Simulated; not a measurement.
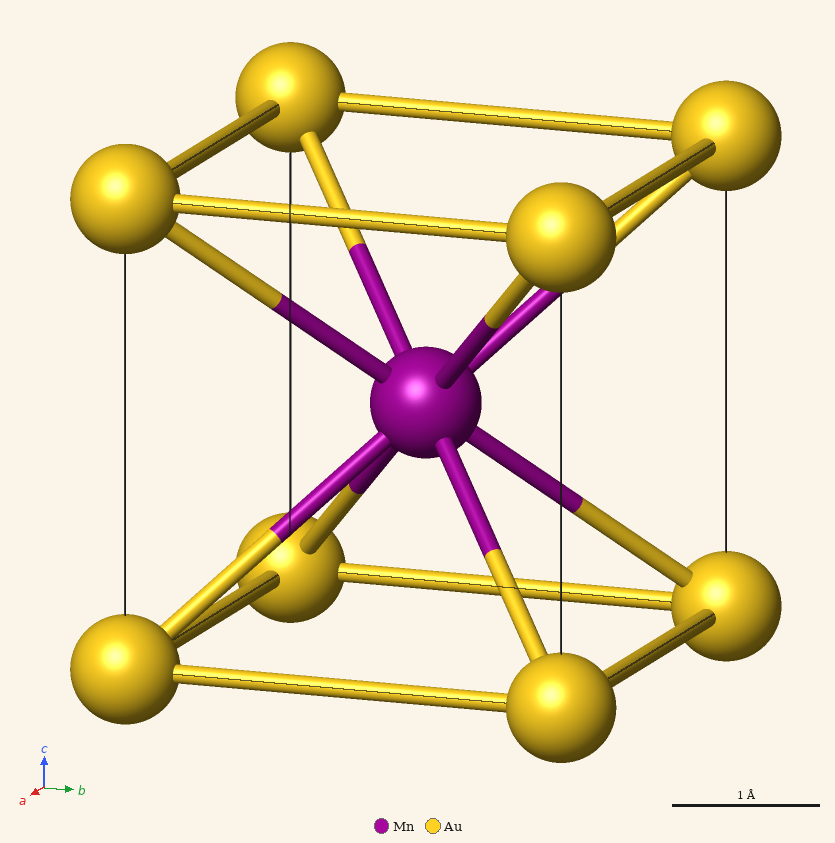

This ball-and-stick model is shown slightly off an axis. The lines enclose the conventional unit cell; boundary atoms appear with their images.

The cell is given by a = 3.189 Å, b = 3.189 Å, c = 3.310 Å, α = 90.00°, β = 90.00°, γ = 90.00°.

Q: What is the chemical formula?

A: MnAu. The cell holds 1 Mn, 1 Au, counting shared atoms by their share.

Q: Which space group does it belong to?

A: P4/mmm (No. 123), with Mn on 1d and Au on 1a.

The model was built from a structure listed in the Materials Project. Earlier steps of the study, as a rule a relaxation of our own, may have changed the cell and positions, so they can lie some per cent off the listed ones. It was run through an electronic-structure code as a DFT input.

Cost: the run behind this (2 atoms in its input) took 17 s of wall time on 2 threads of Arm Neoverse V1, with a peak memory of 0.49 GiB. The host was shared with other jobs. The program was a development build.
